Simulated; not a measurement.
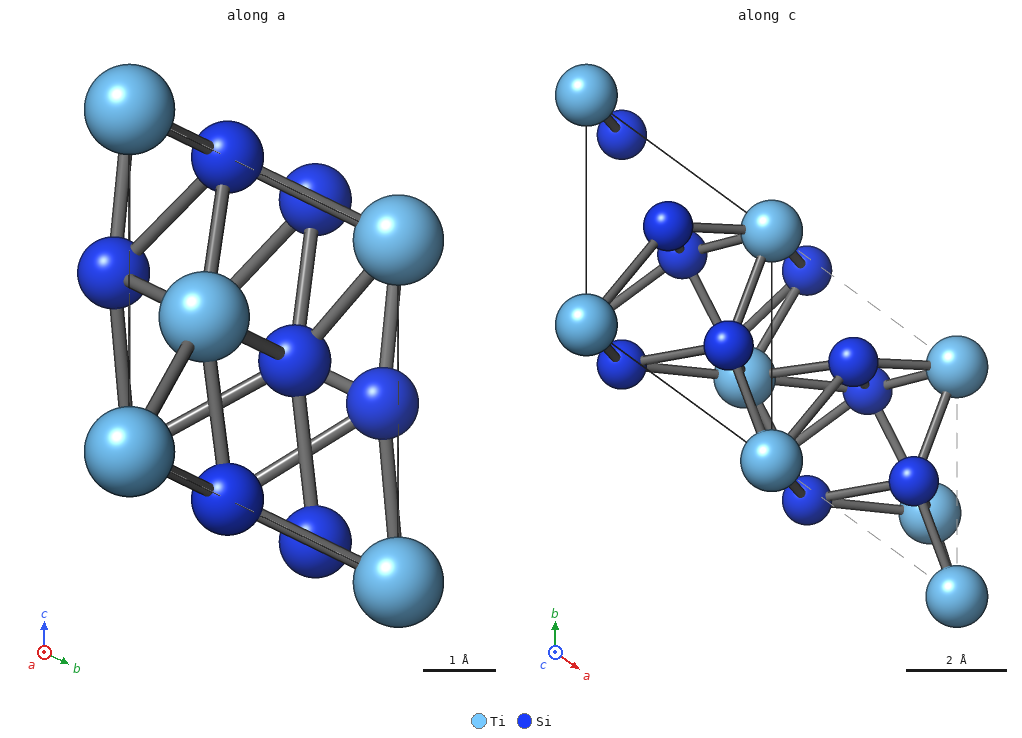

We look at a ball-and-stick model of the crystal along the a axis and along the c axis. The unit cell (solid box) is repeated to 2×1×1 cells.

TiSi$_{2}$, a = 4.78 Å, b = 4.78 Å, c = 4.91 Å, α = 104.25°, β = 104.25°, γ = 119.66°.

Method: DFT PBE, scalar-relativistic, plane waves, PAW; a cutoff energy of 420 eV, k-points about 0.12 Å⁻¹ apart, Gaussian smearing of 0.15 eV, no spin polarisation.

### Is the electronic structure metallic or gapped?

No gap: in this calculation bands cross the Fermi level.

### Under what pressure is the structure?

The computed pressure is 5.8 GPa (compressed: it would expand). The stress isn't hydrostatic: its largest component is 6.9 GPa in size.

Origin of the cell: a structure as deposited in the Crystallography Open Database. The cell was then strained or its atoms displaced on purpose. It was the input of a calculation with the program.

At this level of theory the cell isn't at rest (compressed, at 6 GPa and force components up to 4.5 eV/Å), so its distances can differ from those at equilibrium, the more so the softer the solid.

The PBE single point behind this (6 atoms in its input) took 84 s on one thread of AMD EPYC 9R45 (Zen 5), with a peak memory of 2.4 GiB. Command: `dft run input.yaml --threads 1 --pin off --max-ram 2560MiB --backend cpu --events-out ev --progress --plain --runs-dir out`. The host was shared, so the time is rough. The program was a development build.
